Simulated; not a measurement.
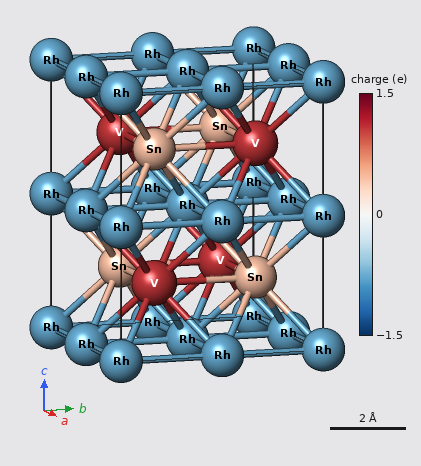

Ball-and-stick drawing of the structure, looking slightly off an axis. The parallelepiped is the simulation cell. The atoms of this VSnRh₂ cell are coloured by their Bader charge.

Electronic-structure method: DFT, PAW plane waves, PBE. Parameters: a kinetic-energy cutoff of 420 eV, 6×6×5 k-mesh, Fermi-Dirac smearing of 0.1 eV, no spin polarisation.

Q: Which way does the charge move?

A: Most positive: V; most negative: Rh. Charges: about V +1.1 e; Sn +0.5 e; Rh -0.8 e.

The model is a structure as deposited in the Crystallography Open Database, scaled to 101.3 % of the listed volume; its atoms and cell weren't optimised. It was the input of a calculation with the program.

Time and hardware: the run behind this (16 atoms in its input) took 2.7 min (wall time) on one thread (processor not recorded). The program was a development build.
